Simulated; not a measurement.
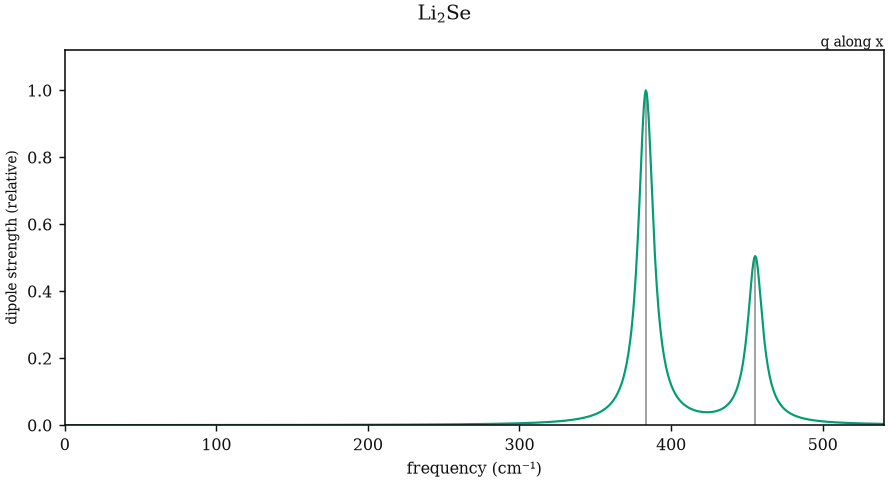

Computed with an electronic-structure code: optical phonons of an insulator on the approach to the zone centre along x, y and z with the field of polar modes, imaginary frequencies are negative; plane waves with PAW datasets. Level: PBEsol, no spin polarisation.

- wave cutoff: 420 eV
- k mesh: 8×8×8
- occupations: fixed
- pressure: 9 GPa

Structure:
```cif
data_structure
_symmetry_space_group_name_H-M 'P 1'
_symmetry_Int_Tables_number 1
_cell_length_a 3.9583
_cell_length_b 3.9583
_cell_length_c 3.9583
_cell_angle_alpha 60.000
_cell_angle_beta 60.000
_cell_angle_gamma 60.000
_cell_volume 43.85
loop_
_atom_site_label
_atom_site_type_symbol
_atom_site_fract_x
_atom_site_fract_y
_atom_site_fract_z
_atom_site_occupancy
Li1 Li 0.25000 0.25000 0.25000 1
Li2 Li 0.75000 0.75000 0.75000 1
Se1 Se 0.00000 0.00000 0.00000 1
```

**Figure.** Polar optical modes, transverse and longitudinal, approaching the zone centre along x for Li₂Se, space group Fm-3m (No. 225). Lines are broadened by Lorentzians of 12 cm⁻¹ full width; the spectrum is scaled to its strongest line.

The transverse (TO, twofold) lines lie at 383.4 and the longitudinal (LO) ones at 455.5 cm⁻¹, the same along x, y and z by the cubic symmetry.

Input of the run:
```
crystal:
  lattice:
    - [0.0, 2.798941231, 2.798941231]
    - [2.798941231, 0.0, 2.798941231]
    - [2.798941231, 2.798941231, 0.0]
  atoms:
    - { symbol: Li, position: [0.25, 0.25, 0.25] }
    - { symbol: Li, position: [0.75, 0.75, 0.75] }
    - { symbol: Se, position: [0.0, 0.0, 0.0] }
basis:
  ecutwfc: 420
kpoints:
  mp_grid: { grid: [8, 8, 8] }
hamiltonian:
  xc: pbesol
scf:
  occupations: { method: fixed }
output:
  eigenvalues: true
phonons:
  method: dfpt
  dielectric: true
  rigid_motions: translations
  eigenvectors: true
```

Command:
```bash
dft run input.yaml --threads 1 --pin off --max-ram 1228MiB --backend cpu --events-out ev --progress --plain --runs-dir out
```

Timing: the PBEsol phonon run behind this took 31 s of wall time on one thread of Intel Xeon 6975P-C (Granite Rapids). The host was shared, and the program was a development build.
